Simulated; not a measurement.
Read the following structure.

```
Ge
1.0
     1.99782   -3.46033    0.00000
     0.00000    0.00000   -6.60271
    17.18310    9.92067    0.00000
Ge
16
Cartesian
  15.5839 4.3836 -6.1869
  5.5948 0.9233 -6.1869
  9.5905 0.9233 -6.1869
  11.5883 4.3836 -6.1869
  13.5861 5.5371 -2.8855
  5.5948 -1.3836 -2.8855
  7.5926 2.0767 -2.8855
  11.5883 2.0767 -2.8855
  15.5839 4.3836 -3.7172
  5.5948 0.9233 -3.7172
  9.5905 0.9233 -3.7172
  11.5883 4.3836 -3.7172
  13.5861 5.5371 -0.4158
  5.5948 -1.3836 -0.4158
  7.5926 2.0767 -0.4158
  11.5883 2.0767 -0.4158
```

Summarise the structure in words.

The element is germanium. The cell holds 16 atoms. Counting atoms within bonding range gives coordination numbers of Ge 3 to 4 (mean 3.8). The contacts within bonding distance build Ge layers parallel to (001).

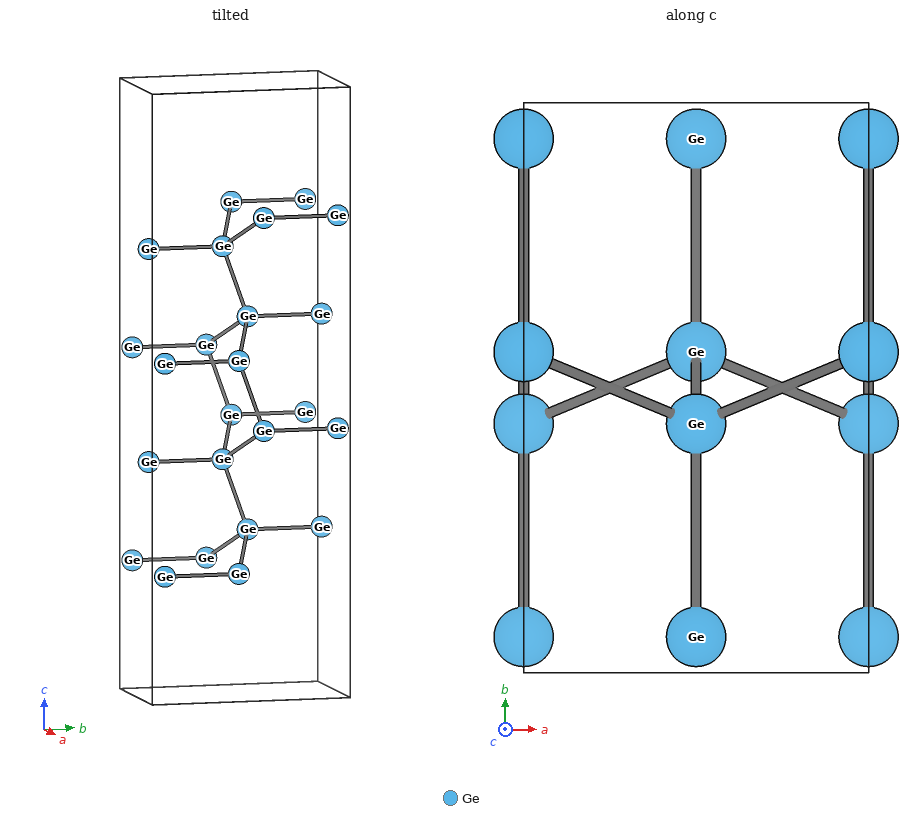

Shown here is a ball-and-stick view of the crystal, taken slightly off an axis and along the c axis. The simulation cell is drawn as a box. Colours: germanium blue.

Source of the structure: a structure listed in the Materials Project. The crystal was then opened or pressed together across a cut. A calculation with the program used it as input.

At this level of theory the run's own cell isn't at rest (forces up to 0.7 eV/Å), so its distances can differ from those at equilibrium, the more so the softer the solid.

Timing: the r2SCAN single point behind this (16 atoms in its input) took 60 s of wall time on 2 threads of Intel Xeon 6975P-C (Granite Rapids), with a peak memory of 3.2 GiB. The command was `dft run input.yaml --threads 2 --pin off --max-ram 5120MiB --backend cpu --events-out ev --progress --plain --runs-dir out`. The host was shared with other jobs. The program was a development build.
